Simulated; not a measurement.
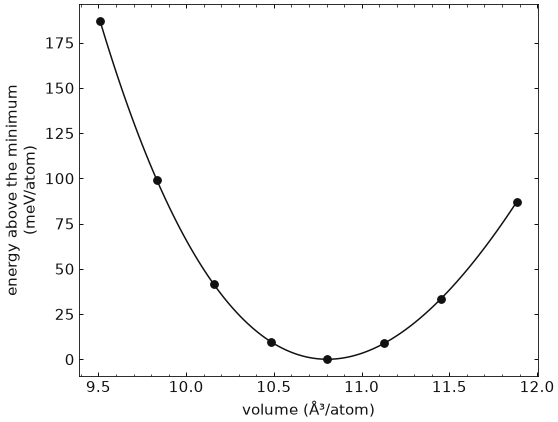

The figure shows the energy above the minimum against volume for NbN, space group Fm-3m (No. 225).

The given structure:
```xyz
2
Lattice="0.0000 2.2108 2.2108 2.2108 0.0000 2.2108 2.2108 2.2108 0.0000" Properties=species:S:1:pos:R:3 pbc="T T T"
Nb    2.2108    2.2108    2.2108
N     0.0000    0.0000    0.0000
```

Calculation: third-order Birch-Murnaghan fit to density functional energies at scaled volumes of the given relaxed cell, shape and atoms relaxed at each volume (as far as symmetry leaves them free); energies count from the fitted minimum; plane waves with PAW datasets, Γ-centred k mesh. Level: PBE, no spin polarisation.

- wave cutoff: 420 eV
- k mesh: 16×16×16
- occupations: Gaussian
- smearing width: 0.1 eV

From this curve and the settings, what does the calculation give for the pressure at the same points?

The pressure falls from 51.94 GPa at volume 9.509 Å³/atom to −23.68 GPa at 11.886 Å³/atom, and changes sign near 10.80 Å³/atom.

| volume (Å³/atom) | pressure (GPa) |
| --- | --- |
| 9.509 | 51.94 |
| 9.833 | 35.61 |
| 10.157 | 21.76 |
| 10.481 | 10.00 |
| 10.805 | 0.00 |
| 11.129 | −8.50 |
| 11.453 | −15.72 |
| 11.886 | −23.68 |

Wall-clock times with 2 atoms in the input, where recorded: PBE single point (7 runs), 3.3 to 4.8 s each; PBE cell relaxation, 24 s. They ran on one thread of Arm Neoverse V1. The times give a sense of scale, and aren't a controlled comparison. The hosts were shared, so the times are rough. The program was a development build.
